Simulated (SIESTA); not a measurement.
# A series of single points on SrO

System: SrO (2 atoms in the cell).
Method: Kohn-Sham DFT of a periodic cell, LDA, PseudoDojo 0.4 standard, converted to PSML, no spin polarisation (SIESTA 5.4.2).

The 7 runs differ only in the geometry, by an even scaling of the cell at fixed fractional positions. The structure derives from an entry of the Crystallography Open Database.

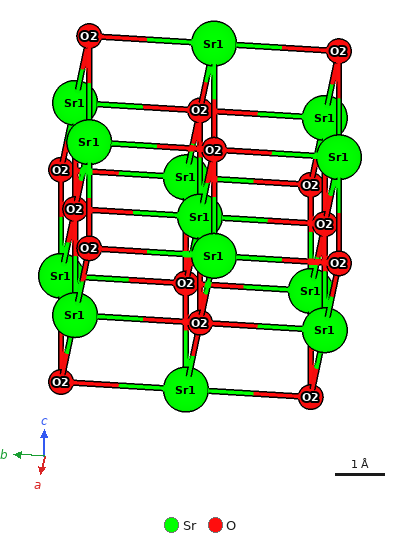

Figure 1. The structure of run 4 (ball-and-stick view of the cell 4 times as large as that of the calculation, set on its symmetry axes, seen at an oblique angle; atoms are numbered from 1 in the order of the input). An atom can appear more than once, as a periodic image.

## Input of run 4
```
SystemName                      SrO
SystemLabel                     SrO
NumberOfSpecies                 2
NumberOfAtoms                   2
%block ChemicalSpeciesLabel
  1  38 Sr
  2   8 O
%endblock ChemicalSpeciesLabel

LatticeConstant                 1.0 Ang
%block LatticeVectors
     0.0000000000     2.5663000000     2.5663000000
     2.5663000000     0.0000000000     2.5663000000
     2.5663000000     2.5663000000     0.0000000000
%endblock LatticeVectors
AtomicCoordinatesFormat         Fractional
%block AtomicCoordinatesAndAtomicSpecies
     0.5000000000     0.5000000000     0.5000000000  1  Sr
     0.0000000000     0.0000000000     0.0000000000  2  O
%endblock AtomicCoordinatesAndAtomicSpecies

%block kgrid.MonkhorstPack
    9   0   0  0.0
    0   9   0  0.0
    0   0   9  0.0
%endblock kgrid.MonkhorstPack
XC.Functional                   LDA
XC.Authors                      PW92
PAO.BasisSize                   DZP
PAO.EnergyShift                 0.003 Ry
Mesh.Cutoff                     800 Ry
OccupationFunction              FD
ElectronicTemperature           0.05 eV
MaxSCFIterations                120
SCF.MustConverge                false
SCF.Mixer.Method                Pulay
SCF.Mixer.Weight                0.25
SCF.Mixer.History               8
SCF.DM.Tolerance                5.0e-05
SCF.H.Tolerance                 1.0e-03 eV
WriteForces                     true
Charge.Mulliken                 end
BandLinesScale                  ReciprocalLatticeVectors
%block BandLines
    1    0.000000   0.000000   0.000000  \Gamma
   12    0.500000   0.000000   0.500000  X
    6    0.500000   0.250000   0.750000  W
    4    0.375000   0.375000   0.750000  K
   13    0.000000   0.000000   0.000000  \Gamma
   11    0.500000   0.500000   0.500000  L
    8    0.625000   0.250000   0.625000  U
    4    0.500000   0.250000   0.750000  W
    9    0.500000   0.500000   0.500000  L
    8    0.375000   0.375000   0.750000  K
    1    0.625000   0.250000   0.625000  U
    4    0.500000   0.000000   0.500000  X
%endblock BandLines
%block PAO.Basis
  Sr 5
  n=4 0 2
    3.905 0.000
  n=5 0 2
    9.500 0.000
  n=4 1 2
    4.631 0.000
  n=5 1 1
    9.500
  n=4 2 1
    7.000
%endblock PAO.Basis
```

Command:
```bash
siesta < SrO.fdf > SrO.out 2>&1
```

Run 6 has the same physical settings and fractional positions; its lattice vectors (Å) are:
```
   0.000000    2.600071    2.600071
   2.600071    0.000000    2.600071
   2.600071    2.600071    0.000000
```

## Results, with one run withheld

```csv
run,volume per atom (Å³),"free energy per atom, from the lowest run given (meV)",pressure (GPa),gap on the mesh (eV)
1,15.887,4.63,3.47,3.11
2,16.225,0.00,0.95,3.13
3,16.563,0.45,−1.31,3.15
4,16.901,5.36,−3.29,3.16
5,17.239,14.22,−5.11,3.17
6,17.577,?,?,?
7,17.915,42.53,−8.15,3.19
```

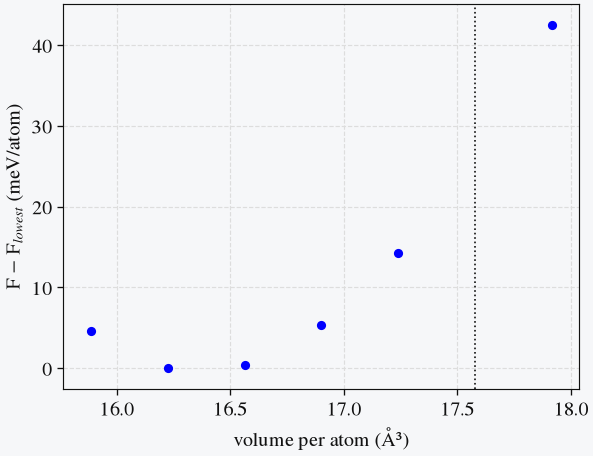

Figure 2. Free energy per atom of the runs given; the dotted line marks run 6.

Fit the runs given and predict run 6.

A cubic polynomial in V^(−2/3) (the Birch–Murnaghan form), fitted to the 6 runs given, misses them by at most 0.03 meV per atom. With x = V^(−2/3) − 0.15265 Å⁻², it reads F = 2.8854 − 2607.8 x + 5.1966e+05 x² + 4.9563e+05 x³ (meV per atom). At run 6 it gives 26.77 meV per atom, and the run itself gives 26.79. The slope of the fit gives a pressure −dF/dV of −6.73 GPa there, and the run prints −6.75 GPa. The fit has its minimum at 16.363 Å³ per atom, where V d²F/dV² gives 110 GPa: the bulk modulus at this level, since symmetry fixes the shape and the positions. The gap on the mesh goes, without turning, from 3.11 eV in run 1 to 3.19 eV in run 7; run 6 has 3.18 eV. These are gaps of this functional on this mesh, which can miss the band edges; they aren't the measured gap.

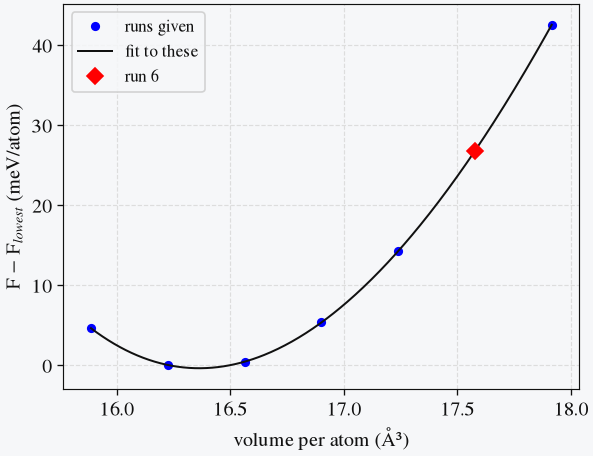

Figure 3. The fit and the withheld run.

## Some lines of the output (run 6)
```
[...]
outcell: Cell volume (Ang**3)        :     35.1549
stepf: Fermi-Dirac step function
siesta: Etot    =     -1381.423383
siesta: FreeEng =     -1381.423383
        iscf     Eharris(eV)        E_KS(eV)     FreeEng(eV)     dDmax    Ef(eV) dHmax(eV)
siesta: E_KS(eV) =            -1385.0170
siesta: E_KS - E_eggbox =     -1385.0170
siesta: Etot    =     -1385.017040
siesta: FreeEng =     -1385.017040
siesta:         Fermi =      -7.530720
siesta: Cell volume =         35.154879 Ang**3
    Orbital volume contribution        =           2.301806 eV
```

Notes: Points of doubt noted for this run: mulliken charges mean little with such far-reaching orbitals. With a small basis of atomic orbitals these values can differ much from converged plane-wave results.

Wall time of the runs with 2 atoms in the input: LDA single point (6 runs), 34 to 39 s each on one thread of Arm Neoverse V2; LDA band structure, 44 s on one thread of Arm Neoverse V1. Each time covers all that its run computed. The hosts were shared with other jobs.
